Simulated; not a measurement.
## TiIn15O24: geometry relaxation (part 3 of 4)

TiIn15O24 (defect cell, 40 atoms in the cell); DFT PBE, scalar-relativistic, plane waves, PAW, spin-polarised; cutoff 420 eV, 3×3×3 k-mesh, Gaussian smearing of 0.05 eV, collinear spins. The structure derives from an entry of the Crystallography Open Database.

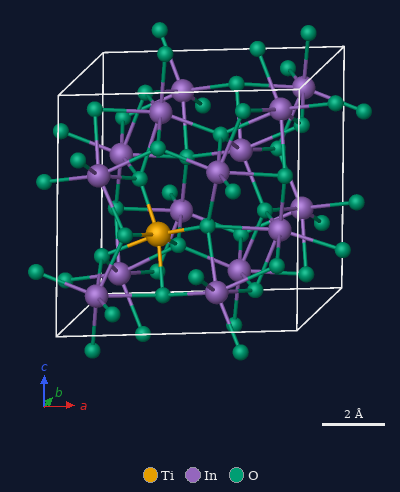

Figure 1. The geometry at step 3 of the log (ball-and-stick view of the cell of the calculation, seen slightly off an axis; bonded neighbours outside the cell are drawn too).

Output, continued:
```
--- Forces (eV/Å), atoms counted from 1 ---
  atom   1  Ti     0.00442289     0.00383189     0.00342935
  atom   2  In    -0.00472881     0.00257991    -0.00407170
  atom   3  In     0.00985871     0.00344837     0.00091300
  atom   4  In    -0.00700700    -0.00413841    -0.00152471
  atom   5  In    -0.00114860    -0.00451332    -0.00097110
  atom   6  In     0.00945133     0.00826222    -0.00388103
  atom   7  In     0.00766938    -0.01185056     0.00085356
  atom   8  In    -0.01482777     0.00832979     0.00078885
  atom   9  In    -0.00090180     0.00420830    -0.00260082
  atom  10  In     0.00448862    -0.00936055     0.00158505
  atom  11  In    -0.01230342    -0.00535986    -0.00118955
  atom  12  In     0.01025980     0.00529269    -0.00047110
  atom  13  In     0.00031676     0.00558853    -0.00614981
  atom  14  In    -0.00405892    -0.00988529     0.00326806
  atom  15  In    -0.00759899     0.00700652     0.00247666
  atom  16  In     0.00961505    -0.00394864     0.00015827
  atom  17  O      0.00358646    -0.00049004     0.00060667
  atom  18  O     -0.00034452     0.00124518     0.00130067
  atom  19  O      0.01128292     0.00525731    -0.00628371
  atom  20  O     -0.00425258     0.00027333    -0.00333246
  atom  21  O     -0.00305280     0.00503948     0.00415363
  atom  22  O     -0.00887344     0.00710166    -0.00953293
  atom  23  O      0.00380689    -0.00148348    -0.00497904
  atom  24  O     -0.00355419    -0.00466866     0.00235760
  atom  25  O     -0.00118805    -0.00545605     0.00420706
  atom  26  O     -0.00035877     0.00281615    -0.00649685
  atom  27  O      0.00483895    -0.00050149     0.00503039
  atom  28  O     -0.00610799    -0.00986180    -0.00895225
  atom  29  O      0.00889973    -0.01690955     0.00665447
  atom  30  O     -0.00463728    -0.00025802    -0.00301693
  atom  31  O     -0.00157098    -0.00016024     0.00148386
  atom  32  O     -0.00121420     0.00507223     0.00612392
  atom  33  O      0.01083770     0.01740080     0.00287025
  atom  34  O      0.00089487    -0.00517567     0.00361859
  atom  35  O     -0.00669260    -0.00322911     0.00604917
  atom  36  O      0.00513009     0.00079618    -0.00519993
  atom  37  O     -0.02131900     0.00372494     0.00503647
  atom  38  O      0.00857790    -0.00163693     0.00497605
  atom  39  O     -0.00034274     0.00399482    -0.00558399
  atom  40  O      0.00214489    -0.00238051     0.00629879
  max |Σ_I F_I| component: 2.51e-6 eV/Å
--- Relaxed structure (5 steps of the walk, 5 accepted, 0 SCFs on fresh bases) ---
  F+E_penalty+E_count = -100090.79313460 eV   max|allowed force component| = 2.132e-2 eV/Å
  atoms:
    - { symbol: Ti, position: [0.3561857167507456, 0.3557750735739366, 0.3557473200743578] }
    - { symbol: In, position: [0.8585314734749074, 0.857255870150214, 0.3589574951387231] }
    - { symbol: In, position: [0.8576148609366061, 0.3588428129635629, 0.8582601060875221] }
    - { symbol: In, position: [0.35916203110673106, 0.8582381580968268, 0.8572889497534906] }
    - { symbol: In, position: [0.13984063136752517, 0.1395464056438642, 0.13965449248620004] }
    - { symbol: In, position: [0.6403222828438628, 0.6399399962576187, 0.14509975011332366] }
    - { symbol: In, position: [0.6402721939423298, 0.14503788054860633, 0.6400322936307818] }
    - { symbol: In, position: [0.14540774192741107, 0.6399671942916973, 0.6399244332014384] }
    - { symbol: In, position: [0.641711514390555, 0.6413853803992942, 0.6414361105884332] }
    - { symbol: In, position: [0.1419370394178174, 0.14126215629735764, 0.6403136613404017] }
    - { symbol: In, position: [0.14151013857177192, 0.6402540095931017, 0.1416508455282274] }
    - { symbol: In, position: [0.6406150946209792, 0.14153834549942473, 0.14129539047393] }
    - { symbol: In, position: [0.8577071887167683, 0.8573471061753748, 0.857356966123001] }
    - { symbol: In, position: [0.3610633620017595, 0.3558313970341253, 0.8637614148870745] }
    - { symbol: In, position: [0.35612274026915863, 0.8637117317711476, 0.3607721817369105] }
    - { symbol: In, position: [0.8639944366912733, 0.3607348836430946, 0.3559165699170971] }
    - { symbol: O, position: [0.6018286201227865, 0.3976536403740799, 0.7517193484200443] }
    - { symbol: O, position: [0.10338656901032511, 0.8974799956744652, 0.749834367195733] }
    - { symbol: O, position: [0.11300595428387214, 0.3944872615269511, 0.25255283731663486] }
    - { symbol: O, position: [0.5994483288962725, 0.8964888679787831, 0.25137040315991543] }
    - { symbol: O, position: [0.7519493574596348, 0.6014998560304434, 0.3976887582464549] }
    - { symbol: O, position: [0.2528931692182932, 0.11273411096628133, 0.3945780278401856] }
    - { symbol: O, position: [0.251642534835552, 0.5991472349288448, 0.896540904425926] }
    - { symbol: O, position: [0.7501011896396088, 0.1030111559799139, 0.8975302203412086] }
    - { symbol: O, position: [0.3979671995475803, 0.7516055236694545, 0.6014997304686861] }
    - { symbol: O, position: [0.8968352623935706, 0.2513376813212562, 0.5992287328638685] }
    - { symbol: O, position: [0.8977678154251837, 0.7497846730714597, 0.10306567821360452] }
    - { symbol: O, position: [0.39484648253659926, 0.2525833501548544, 0.11278901218217344] }
    - { symbol: O, position: [0.39881058863826524, 0.5734622118178525, 0.26388569693975406] }
    - { symbol: O, position: [0.8939671384242676, 0.10498343337696642, 0.25365536188608706] }
    - { symbol: O, position: [0.9004813807946301, 0.6014866559930405, 0.7467254098564908] }
    - { symbol: O, position: [0.3964349862309662, 0.10529298518668301, 0.7514730476526843] }
    - { symbol: O, position: [0.26430413688775223, 0.3985176607401843, 0.5734677643305297] }
    - { symbol: O, position: [0.7469675780682445, 0.9000840321963326, 0.6015731116294136] }
    - { symbol: O, position: [0.7517439431952342, 0.3960959140562277, 0.10532321806054673] }
    - { symbol: O, position: [0.25393970770025487, 0.8936988959908515, 0.10503181882335944] }
    - { symbol: O, position: [0.5738718561867069, 0.2639554043818519, 0.398531256598763] }
    - { symbol: O, position: [0.10561933080639085, 0.7514174355739606, 0.39611691580365566] }
    - { symbol: O, position: [0.10534832414584533, 0.2535841879308809, 0.8937454099259055] }
    - { symbol: O, position: [0.6017550284219606, 0.7465995054391328, 0.9001603611374613] }
--- Löwdin populations: 40 sites ---
  site symbol       q [e]    m [muB]
     0     Ti     10.5639     0.0000
     1     In     11.8491     0.0000
     2     In     11.8491     0.0000
     3     In     11.8490     0.0000
     4     In     11.8626     0.0000
     5     In     11.8535     0.0000
     6     In     11.8536     0.0000
     7     In     11.8536    -0.0000
     8     In     11.8436     0.0000
     9     In     11.8620    -0.0000
    10     In     11.8620     0.0000
    11     In     11.8620    -0.0000
    12     In     11.8504     0.0000
    13     In     11.8547     0.0000
    14     In     11.8548     0.0000
    15     In     11.8548     0.0000
    16      O      6.7385     0.0000
    17      O      6.7441     0.0000
    18      O      6.7449     0.0000
    19      O      6.7377     0.0000
    20      O      6.7385     0.0000
    21      O      6.7448    -0.0000
    22      O      6.7377     0.0000
    23      O      6.7441     0.0000
    24      O      6.7385     0.0000
    25      O      6.7377    -0.0000
    26      O      6.7441     0.0000
    27      O      6.7447     0.0000
    28      O      6.6733    -0.0000
    29      O      6.7374    -0.0000
    30      O      6.7390    -0.0000
    31      O      6.7400     0.0000
    32      O      6.6735     0.0000
    33      O      6.7389    -0.0000
    34      O      6.7400     0.0000
    35      O      6.7374     0.0000
    36      O      6.6733     0.0000
    37      O      6.7400    -0.0000
    38      O      6.7374    -0.0000
    39      O      6.7390     0.0000
  spilling = 0.003010 (of n_electrons = 351.000000)
settings of this run that can trade accuracy for cost: output.eigenvalues: false. Do not mix this run's numbers with those of runs without the same settings; the input reference describes each key
```

Trajectory as extended XYZ (Å, eV, eV/Å), 5 frames, from step=1 to step=5:
```
40
Lattice="-5.4870 -3.1679 4.8367 5.4870 -3.1679 4.8367 0.0000 6.3358 4.8367" Properties=species:S:1:pos:R:3:forces:R:3 step=1 energy=-100089.61759
Ti   -0.0073   -0.0578    5.2276    0.0686   0.1015  -0.9206
In    0.0000   -3.1679   10.0212    0.0404   0.0205   0.0469
In   -2.7435    1.5840   10.0212   -0.0035  -0.0092   0.0352
In    2.7435    1.5840   10.0212   -0.0309  -0.0894  -0.0124
In   -0.0244    0.0078    2.0394    0.5182  -0.0765   0.3656
In    0.0000   -3.1679    6.9071   -0.2611  -0.4248   0.1835
In   -2.7435    1.5840    6.9071   -0.1341   0.2131   0.1160
In    2.7435    1.5840    6.9071    0.1464   0.0796  -0.0074
In    0.0000    0.0000    9.3254   -0.0380   0.0148   0.0810
In    0.0000    3.1679    4.4888    0.0216  -0.0289  -0.0923
In    2.7435   -1.5840    4.4888    0.2164   0.1663  -0.4863
In   -2.7435   -1.5840    4.4888   -0.3969  -0.2211  -0.0318
In    0.0000    0.0000   12.4396    0.0088  -0.0212   0.0267
In    0.0000    3.1679    7.6029   -0.1175   0.3189   0.1456
In    2.7435   -1.5840    7.6029    0.3916  -0.0119   0.3463
In   -2.7435   -1.5840    7.6029   -0.2485  -0.1904   0.2020
O    -1.1084    1.5840    8.4642   -0.0897   0.0813  -0.0602
O     4.3786    1.5840    8.4642   -0.1836  -0.0242   0.0304
O     1.6139   -0.0088    3.6019   -0.6828  -0.0992   0.9366
O     1.6351   -3.1679    8.4642   -0.1231   0.1958  -0.1880
O    -0.8176   -1.7519    8.4642    0.0869  -0.1030  -0.1324
O    -0.7836    1.3969    3.6373    0.0784  -0.7090   0.7305
O     1.9259    3.0000    8.4642   -0.0167  -0.0691   0.0384
O    -3.5611    3.0000    8.4642    0.0943  -0.1065   0.0083
O     1.9259    0.1679    8.4642    0.0901  -0.0298  -0.1415
O    -3.5611    0.1679    8.4642    0.1133   0.0738  -0.0327
O    -0.8176   -4.5840    8.4642    0.0527   0.1474   0.0400
O    -0.8407   -1.3574    3.6660    0.8935   0.2881   0.4864
O     1.0939   -1.5989    5.9999   -1.1431   1.8941  -0.5638
O    -4.3786   -1.5840    6.0458    0.1793   0.0688  -0.0431
O    -1.6351    0.0000   10.8825    0.1026  -0.0237  -0.0027
O    -1.6351    3.1679    6.0458    0.2013   0.0371   0.0794
O     0.8188    1.7526    6.0451   -0.8932  -1.6385  -0.6249
O     0.8176   -1.4161   10.8825   -0.0445   0.0882  -0.0333
O    -1.9259   -3.0000    6.0458    0.0006   0.2124   0.0370
O     3.5611   -3.0000    6.0458   -0.4316   0.2485  -0.0308
O    -1.9434   -0.1643    6.0390    2.0035   0.0664  -0.6976
O     3.5611   -0.1679    6.0458   -0.2263  -0.2827   0.0640
O     0.8176    4.5840    6.0458   -0.2083  -0.1527   0.1109
O     0.8176    1.4161   10.8825   -0.0352  -0.0047  -0.0091
40
Lattice="-5.4870 -3.1679 4.8367 5.4870 -3.1679 4.8367 0.0000 6.3358 4.8367" Properties=species:S:1:pos:R:3:forces:R:3 step=2 energy=-100090.47638
Ti   -0.0021   -0.0393    5.1173   -0.0255   0.0878   0.5803
In   -0.0041   -3.1638   10.0345   -0.0954   0.0508  -0.0907
In   -2.7527    1.5864   10.0441    0.0803   0.0852  -0.1347
In    2.7437    1.5847   10.0389    0.0629  -0.0501  -0.0899
In    0.0009    0.0107    2.0650    0.0299  -0.1100  -0.2452
In   -0.0056   -3.1452    6.8854   -0.0044  -0.0867   0.0788
In   -2.7200    1.5678    6.8863   -0.0628   0.1444   0.1044
In    2.7100    1.5725    6.8812    0.1707  -0.0620   0.1000
In   -0.0050    0.0034    9.3316    0.0133   0.0060  -0.0881
In   -0.0020    3.1427    4.4787   -0.0958   0.2741  -0.0468
In    2.7396   -1.5708    4.4636    0.2541  -0.0861   0.0064
In   -2.7329   -1.5792    4.4632   -0.2633  -0.1819  -0.0309
In   -0.0025   -0.0072   12.4545    0.0038  -0.0375   0.0709
In    0.0072    3.1447    7.6062   -0.2314   0.1986   0.1371
In    2.7470   -1.5780    7.6304    0.0794   0.0662  -0.0509
In   -2.7438   -1.5760    7.6134    0.1198  -0.0824   0.0026
O    -1.1244    1.5848    8.4737   -0.0023   0.0657  -0.0096
O     4.3520    1.5625    8.4552    0.0759  -0.0325   0.0495
O     1.5908    0.0297    3.6708   -0.4916  -0.0310   0.2971
O     1.6158   -3.1573    8.4514    0.1366   0.0206  -0.0228
O    -0.8070   -1.7534    8.4557   -0.1049  -0.0805   0.0264
O    -0.8052    1.3455    3.6895    0.1545  -0.3640   0.2265
O     1.9308    2.9871    8.4680   -0.0939   0.0806  -0.0582
O    -3.5431    2.9834    8.4543   -0.0079   0.0805   0.0823
O     1.9236    0.1766    8.4651    0.0783  -0.0160  -0.0032
O    -3.5521    0.1820    8.4655   -0.0291  -0.1557  -0.0561
O    -0.8087   -4.5626    8.4568   -0.0905  -0.0087   0.0599
O    -0.7759   -1.3810    3.6847    0.3936   0.2843   0.2010
O     1.0370   -1.4620    5.9963   -0.6660   0.7315  -0.4390
O    -4.3549   -1.5778    6.0410    0.1175   0.0486   0.1284
O    -1.6372   -0.0082   10.8900   -0.0657  -0.0422  -0.0031
O    -1.6129    3.1714    6.0534    0.0507   0.0135   0.0363
O     0.7388    1.6330    6.0232   -0.3044  -0.8710  -0.4999
O     0.8252   -1.4079   10.8841    0.0407  -0.0485  -0.0129
O    -1.9369   -2.9731    6.0422   -0.1171   0.0131   0.0851
O     3.5523   -2.9734    6.0587   -0.2120   0.0515   0.0212
O    -1.8019   -0.1694    6.0108    0.9875   0.1292  -0.4991
O     3.5402   -0.1949    6.0495    0.0545  -0.0466   0.0436
O     0.7942    4.5620    6.0565    0.0639  -0.0996   0.0738
O     0.8091    1.4198   10.8904   -0.0036   0.0607  -0.0303
40
Lattice="-5.4870 -3.1679 4.8367 5.4870 -3.1679 4.8367 0.0000 6.3358 4.8367" Properties=species:S:1:pos:R:3:forces:R:3 step=3 energy=-100090.71544
Ti   -0.0064   -0.0104    5.1303    0.0182   0.1541   0.4624
In    0.0036   -3.1655   10.0279   -0.0022   0.0063  -0.0223
In   -2.7465    1.5818   10.0279    0.0306  -0.0379   0.0071
In    2.7420    1.5854   10.0209   -0.0637   0.0134  -0.0222
In   -0.0002   -0.0020    2.0361    0.0011   0.0060   0.0665
In   -0.0085   -3.1370    6.8872    0.1298  -0.0230  -0.0434
In   -2.7082    1.5711    6.8887   -0.1364  -0.0383  -0.0253
In    2.7073    1.5570    6.8782    0.0044   0.1127   0.0064
In   -0.0028    0.0003    9.3178    0.0270  -0.0094   0.0258
In   -0.0099    3.1369    4.4721   -0.0448   0.0089  -0.1055
In    2.7275   -1.5623    4.4683   -0.0146   0.0515  -0.0992
In   -2.7219   -1.5797    4.4683    0.0381  -0.0308  -0.1021
In   -0.0026   -0.0071   12.4560   -0.0231   0.0391  -0.0824
In   -0.0152    3.1639    7.6130   -0.0262   0.2735   0.1869
In    2.7602   -1.5731    7.6235    0.1937  -0.0727   0.1031
In   -2.7377   -1.5948    7.6195   -0.1766  -0.1872   0.1295
O    -1.1223    1.5942    8.4740   -0.0414  -0.0163  -0.0175
O     4.3576    1.5567    8.4509    0.0077   0.0268   0.0455
O     1.5283    0.0455    3.7191    0.4020  -0.0196  -0.3034
O     1.6383   -3.1548    8.4431   -0.0436  -0.0281   0.0252
O    -0.8155   -1.7689    8.4662   -0.0134   0.0113   0.0143
O    -0.7979    1.2986    3.7153   -0.1995   0.3728  -0.3157
O     1.9131    3.0017    8.4542    0.0133  -0.0788  -0.0438
O    -3.5418    2.9927    8.4606   -0.0046  -0.0183   0.0199
O     1.9345    0.1700    8.4619   -0.0025   0.0605   0.0256
O    -3.5565    0.1592    8.4532    0.0585   0.0428  -0.0372
O    -0.8229   -4.5619    8.4606    0.0486  -0.0364   0.0012
O    -0.7252   -1.3459    3.7264   -0.2487  -0.3652  -0.3773
O     0.9619   -1.3765    5.9885    0.1468  -0.3652   0.1801
O    -4.3359   -1.5696    6.0566    0.0727   0.0543  -0.0027
O    -1.6427   -0.0234   10.8803   -0.0242  -0.0290  -0.0091
O    -1.6109    3.1834    6.0549    0.0764  -0.0246   0.0763
O     0.7049    1.5521    6.0034    0.1552   0.0470  -0.0068
O     0.8381   -1.4099   10.8777    0.0673   0.0009   0.0171
O    -1.9529   -2.9810    6.0564   -0.0397   0.0761   0.0582
O     3.5229   -2.9701    6.0571   -0.0490   0.0239   0.0068
O    -1.6971   -0.1482    5.9954   -0.2270   0.0513   0.0742
O     3.5567   -0.2061    6.0540   -0.0508  -0.0208   0.0652
O     0.8079    4.5369    6.0580   -0.0178  -0.0512   0.0066
O     0.8039    1.4306   10.8776   -0.0420   0.0193   0.0127
40
Lattice="-5.4870 -3.1679 4.8367 5.4870 -3.1679 4.8367 0.0000 6.3358 4.8367" Properties=species:S:1:pos:R:3:forces:R:3 step=4 energy=-100090.78947
Ti   -0.0021    0.0000    5.1660   -0.0092  -0.0105   0.0314
In   -0.0032   -3.1638   10.0308   -0.0550   0.0120   0.0115
In   -2.7415    1.5811   10.0325    0.0377   0.0406   0.0091
In    2.7396    1.5803   10.0320    0.0198  -0.0609   0.0214
In   -0.0019    0.0004    2.0483    0.0058   0.0001  -0.1117
In   -0.0031   -3.1385    6.8887   -0.0177   0.0077   0.0103
In   -2.7174    1.5695    6.8918   -0.0041   0.0165  -0.0045
In    2.7149    1.5654    6.8916    0.0262  -0.0223  -0.0088
In   -0.0017   -0.0001    9.3120    0.0025  -0.0129  -0.0326
In   -0.0044    3.1603    4.4695   -0.0241   0.0047  -0.0100
In    2.7375   -1.5782    4.4646    0.0251   0.0313   0.0201
In   -2.7405   -1.5854    4.4646    0.0203  -0.0157   0.0118
In   -0.0032   -0.0020   12.4438    0.0068   0.0044  -0.0097
In   -0.0213    3.1960    7.6443   -0.0808   0.0067  -0.0190
In    2.7770   -1.5806    7.6411    0.0281   0.0431  -0.0077
In   -2.7571   -1.6152    7.6391    0.0125  -0.0635   0.0055
O    -1.1208    1.5952    8.4668    0.0153  -0.0084   0.0159
O     4.3575    1.5784    8.4663   -0.0058   0.0049   0.0004
O     1.5518    0.0033    3.6864   -0.0489  -0.0044  -0.0397
O     1.6276   -3.1511    8.4474    0.0125  -0.0045   0.0009
O    -0.8223   -1.7670    8.4651   -0.0036   0.0127   0.0138
O    -0.7811    1.3439    3.6861    0.0316  -0.0410  -0.0222
O     1.9126    2.9843    8.4502   -0.0054   0.0180  -0.0042
O    -3.5519    2.9822    8.4667   -0.0054  -0.0003  -0.0025
O     1.9393    0.1688    8.4669   -0.0091   0.0122   0.0145
O    -3.5449    0.1625    8.4492   -0.0082  -0.0046   0.0045
O    -0.8124   -4.5651    8.4637   -0.0009  -0.0125   0.0023
O    -0.7783   -1.3468    3.6846    0.0281   0.0499  -0.0144
O     0.9598   -1.4076    5.9789    0.0045  -0.0165   0.0097
O    -4.3328   -1.5619    6.0583    0.0168  -0.0004   0.0142
O    -1.6405   -0.0263   10.8745   -0.0122  -0.0051   0.0113
O    -1.5998    3.1749    6.0635    0.0248   0.0152   0.0004
O     0.7390    1.5372    5.9760   -0.0099   0.0124   0.0360
O     0.8383   -1.4086   10.8761    0.0091   0.0016  -0.0003
O    -1.9529   -2.9727    6.0602   -0.0169   0.0125   0.0022
O     3.5163   -2.9691    6.0586   -0.0118   0.0068   0.0071
O    -1.7042   -0.1295    5.9788    0.0030  -0.0035   0.0113
O     3.5468   -0.2047    6.0605    0.0025  -0.0182   0.0030
O     0.8111    4.5310    6.0608   -0.0035  -0.0181   0.0169
O     0.7974    1.4295   10.8751   -0.0010   0.0099   0.0028
```

Run time: a run of the calculation behind this (40 atoms in its input) needed 6.9 min (wall time) on 4 threads of Intel Xeon 6975P-C (Granite Rapids), with a peak memory of 3.6 GiB. Launch command: `dft run input.yaml --threads 4 --pin off --max-ram 10240MiB --backend cpu --events-out ev --progress --plain --runs-dir out`. The host was shared with other jobs. The program was a development build.
